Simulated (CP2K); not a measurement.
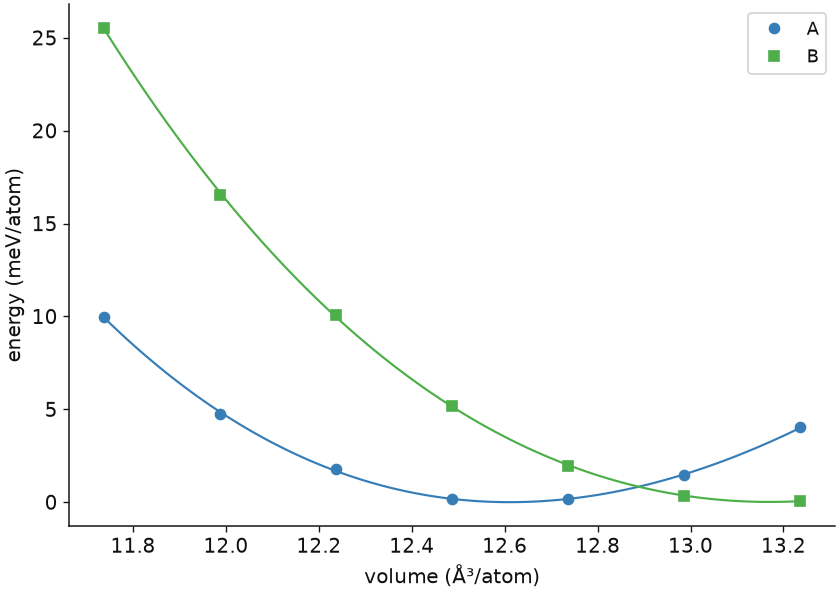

The plot gives the computed energy against volume, with one curve for each functional, for NaF (space group Fm-3m). The labels are replaced by letters. In alphabetical order the cases are: PBE; PBEsol.

How it was computed, with CP2K 2026.2: DFT in Gaussian orbitals with a plane-wave density, no spin polarisation; energies at scaled volumes of the given cell, shape and fractions fixed, counted from the fit's minimum, third-order Birch-Murnaghan fit. All runs: no spin polarisation.

k mesh 10×10×10; occupations Fermi–Dirac; potentials GTH PBE with UZH TZVP basis; density cutoff 18370 eV.

Question: Which letter stands for which functional?

Answer: A: PBEsol; B: PBE.

Of two timed runs behind this (inputs of 2 atoms), the shorter needed 5.1 min of wall time and the longer 5.3 min, on 1 to 2 threads of Arm Neoverse N1 or Arm Neoverse V2. The hosts were shared with other jobs, which can slow a run.
